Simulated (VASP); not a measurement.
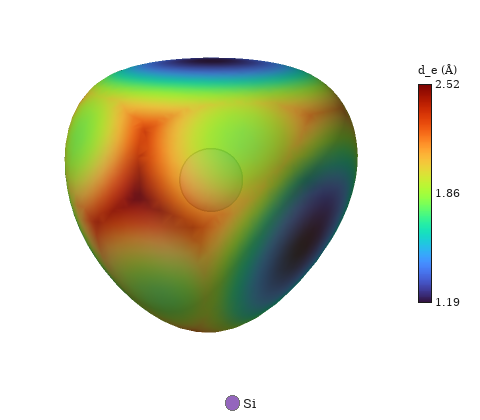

Hirshfeld surface computed for one Si atom in SrAlSi in space group P-6m2, coloured by d_e.

The surface is where the fragment's share of the procrystal density (the sum of the densities of spherically averaged neutral Hartree-Fock atoms) equals one half. d_i and d_e are the distances from the surface to the nearest nucleus inside and outside. From Rb on the atoms have core potentials, so only their outer electrons count.

Origin of the cell: a cell listed in the Materials Project, as set up for an electronic-structure calculation.

```cif
data_structure
_symmetry_space_group_name_H-M 'P-6m2'
_symmetry_Int_Tables_number 187
_cell_length_a 4.2498
_cell_length_b 4.2498
_cell_length_c 4.7795
_cell_angle_alpha 90.000
_cell_angle_beta 90.000
_cell_angle_gamma 120.000
_cell_volume 74.76
loop_
_atom_site_label
_atom_site_type_symbol
_atom_site_symmetry_multiplicity
_atom_site_Wyckoff_symbol
_atom_site_fract_x
_atom_site_fract_y
_atom_site_fract_z
_atom_site_occupancy
Sr1 Sr 1 a 0.00000 0.00000 0.00000 1
Si1 Si 1 d 0.33333 0.66667 0.50000 1
Al1 Al 1 f 0.66667 0.33333 0.50000 1
```

Question: What is the shortest distance from the fragment to an atom outside it?

Answer: Si–Al, 2.45 Å.

Question: How is the surface shared among contacts (nearest atom inside ··· nearest atom outside)?

Answer: Si···Al 64 %, Si···Sr 36 %. The surface faces 9 neighbours with more than 2 % of its area each: 6 Sr + 3 Al.

Question: Give the size and shape of the surface.

Answer: It encloses about 15.2 Å³, has an area of about 30 Å² and a globularity of 0.98 (1 for a sphere).

Timing: the PBE single point behind this (3 atoms in its input) needed 28 s (wall time) on one MPI rank of Intel Xeon Platinum 8488C (Sapphire Rapids). Command: `mpirun -np 1 vasp_std > vasp.out`. The host was shared with other jobs.
